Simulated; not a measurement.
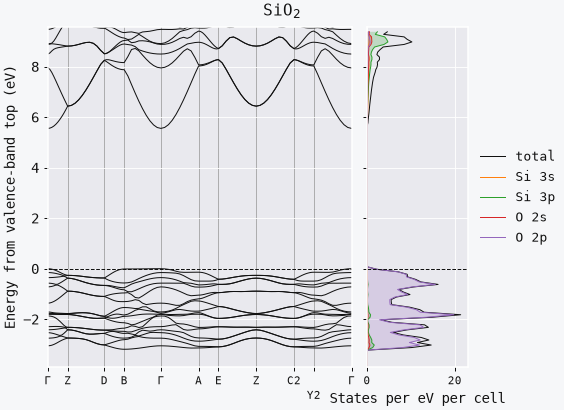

Band structure and density of states of SiO2, space group P2_1, 12 atoms in the cell. Computed with an electronic-structure code: DFT LDA, scalar-relativistic, plane waves, PAW, no spin polarisation, 6×4×6 k mesh. Energies are counted from the top of the valence band. The path runs straight from each named point to the next. The partial curves are projected on Löwdin-orthogonalised atomic shells.

An insulator. The gap along this path is 5.55 eV and direct: both edges lie at Γ. The top valence level at Γ is a single band, not degenerate (spin aside). The next level lies only 0.15 eV lower. The top valence band spans 0.4 eV and the lowest conduction band 2.7 eV. The direct gaps are 8.70 eV at C2, 8.62 eV at D and 8.16 eV at A.

Timing: the LDA single point behind this (12 atoms in its input) took 2.6 min on 2 threads of AMD EPYC 7R43 (Zen 3), with a peak memory of 1.2 GiB. The host was shared with other jobs. The program was a development build.
